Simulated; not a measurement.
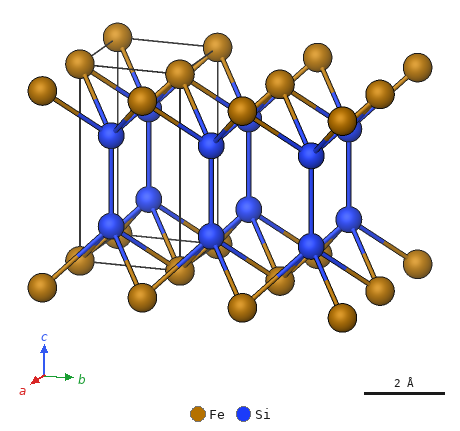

This is the input geometry for a relaxation of solid FeSi₂ (set up in P4/mmm). Style: ball-and-stick. Shown: the cell of the calculation, repeated 2 × 3 × 1 with one cell outlined, slightly off an axis.

Level of theory: DFT PBEsol, scalar-relativistic, plane waves, PAW.

Input
```yaml
crystal:
  lattice:
    - [2.684, 0.0, 0.0]
    - [0.0, 2.684, 0.0]
    - [0.0, 0.0, 5.128]
  atoms:
    - { symbol: Fe, position: [0.0, 0.0, 0.0] }
    - { symbol: Si, position: [0.5, 0.5, 0.27] }
    - { symbol: Si, position: [0.5, 0.5, 0.73] }
basis:
  ecutwfc: 420
kpoints:
  mp_grid: { grid: [16, 16, 8] }
hamiltonian:
  xc: pbesol
scf:
  occupations: { method: gaussian, width: 0.1 }
output:
  forces: true
  stress: true
  eigenvalues: true
  write_density: true
  write_potential: true
  elf: true
  volumetric_format: npy
relax:
  adjacent_minimum: "off"
  f_tol: 0.005
  max_steps: 80
  cell: { stress_tol: 0.05 }
```

Run as
```bash
dft run input.yaml --threads 1 --pin off --max-ram 2560MiB --backend cpu --events-out ev --progress --plain --runs-dir out
```

What does the optimiser find from here?

Answer. The largest moves relative to the cell, 0.010 Å, are those of Si2 and Si3. Si3 goes along −c. Fe stays in place. Cell: a = b 2.684 → 2.676 Å (−0.3 %), c 5.128 → 5.106 Å (−0.4 %). Volume −1.0 %. Near-neighbour distances that change, for instance: Si2–Si3 2.359 → 2.329 Å. The space group stays P4/mmm (No. 123). The energy falls by 4.8 meV per cell of the calculation in 3 accepted moves (4 points after the start). Largest force component: 0.27 eV/Å at the start, 0.00089 eV/Å at the end. The pressure goes from −1.64 to −0.02 GPa. At 1 point the geometry stayed and the basis and grid were re-selected for the new cell (energy shift of 0.1 meV per cell of the calculation at most each time).

Limits of the set-up: an element that often carries a moment was run without spin polarisation.

Timing: a run of the PBEsol cell relaxation behind this (3 atoms in its input) took 88 s of wall time on one thread of Intel Xeon at 2.5 GHz (Skylake/Cascade Lake), with a peak memory of 0.45 GiB. The host was shared with other jobs. The program was a development build.
